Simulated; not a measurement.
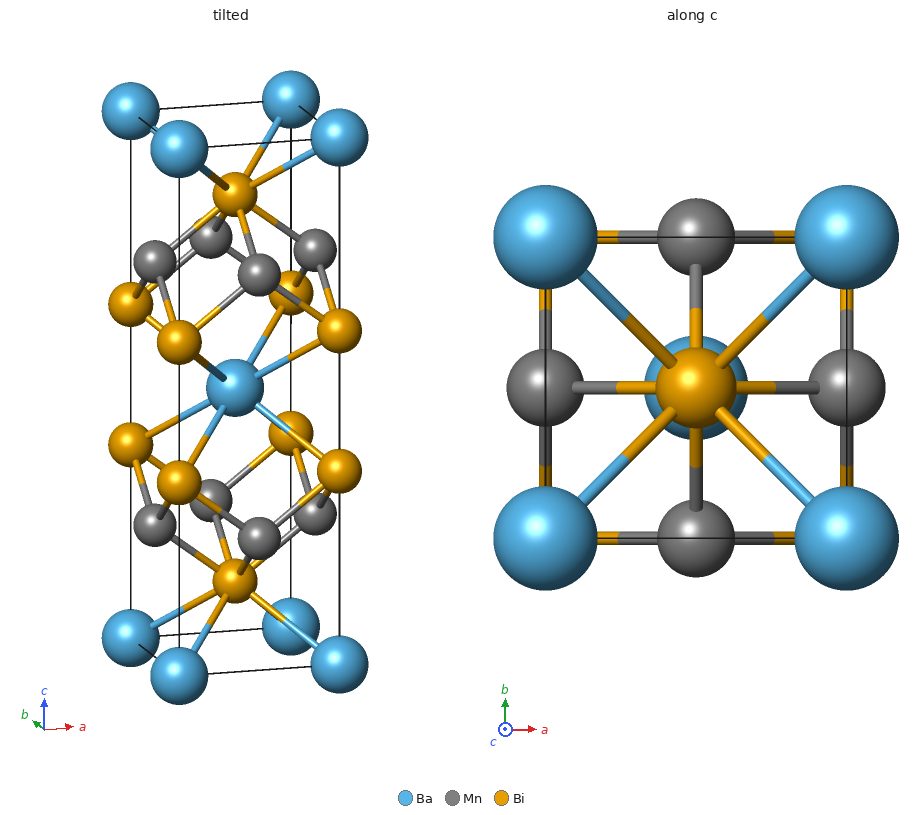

This ball-and-stick model is shown slightly off an axis and along the c axis. One conventional unit cell is outlined, and atoms on its boundary appear in each equivalent place. Cell: a = 4.49 Å, b = 4.49 Å, c = 14.56 Å, α = 90.00°, β = 90.00°, γ = 90.00°.

The initial geometry was a structure listed in the Materials Project. Earlier steps of the study may have refined or changed the cell and positions. The program was used for an electronic-structure calculation on it.

> What is this?

Formula: BaMn₂Bi₂. The atoms follow space group I4/mmm (No. 139); the Bravais lattice is body-centred tetragonal. It belongs to the family called ThCr₂Si₂ type. The cell holds 10 atoms (2 Ba, 4 Mn, 4 Bi), Z = 2. The coordination shell of Ba holds eight Bi in a distorted cubic arrangement at about 3.7 Å. The coordination shell of Mn holds four Bi in a tetrahedral arrangement at about 2.8 Å. Around each Bi lie four Mn and four Ba (about 2.8 Å to Mn, 3.7 Å to Ba). With all bonds counted the structure is a three-dimensional framework. Leaving out the bonds to Ba, what remains is MnBi layers parallel to (001).

Run with DFT PBEsol, scalar-relativistic, plane waves, PAW and these settings: wavefunction cutoff 420 eV, k-points about 0.16 Å⁻¹ apart, Gaussian smearing of 0.1 eV, collinear spins.

> Which atoms carry magnetic moments in this run, and how do they order?

The state reached is antiferromagnetic. Sizes: Mn 3.9 μB; net moment 0.0 μB in the run's cell of 5 atoms.

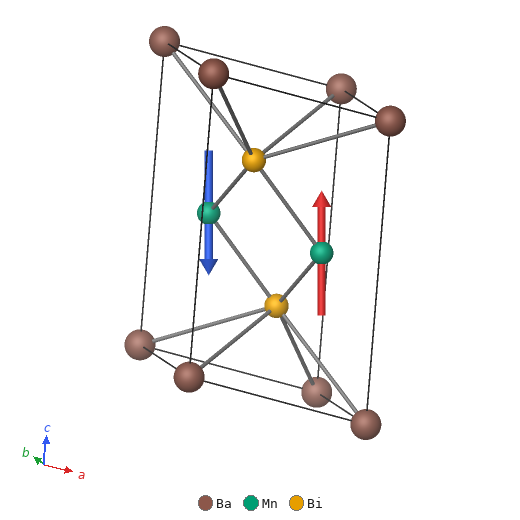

Site moments above 0.25 μB as arrows, small induced ones on non-metal atoms left out (red along the largest or up, blue against, purple across). The run's cell of 5 atoms is drawn in a reduced setting, so axes and origin can differ from the first picture.

> Does it come out as a metal, or with a gap?

A semiconductor at this level, with a gap of 0.15 eV on the k-mesh.

> Is the structure in equilibrium?

No. The largest force is 0.21 eV/Å, on Bi. The pressure is -2.8 GPa, so the cell would contract.

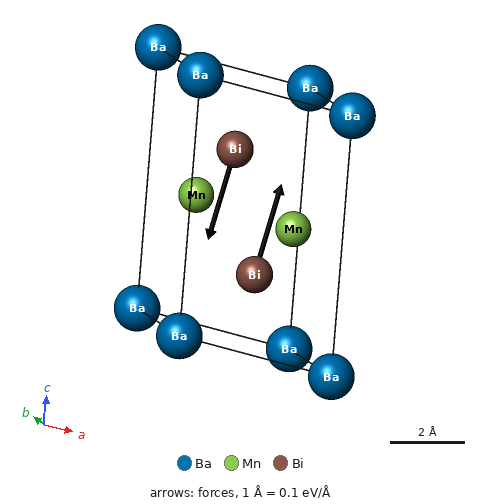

The forces as arrows. The run's cell of 5 atoms is drawn in a reduced setting, so axes and origin can differ from the first picture.

Time and hardware: the PBEsol single point behind this (5 atoms in its input) needed 3.1 min of wall time on 2 threads of Intel Xeon Platinum 8259CL (Skylake/Cascade Lake), with a peak memory of 1.7 GiB. The command was `dft run input.yaml --threads 2 --pin off --max-ram 5120MiB --backend cpu --events-out ev --progress --plain --runs-dir out`. The host was shared, and the program was a development build.
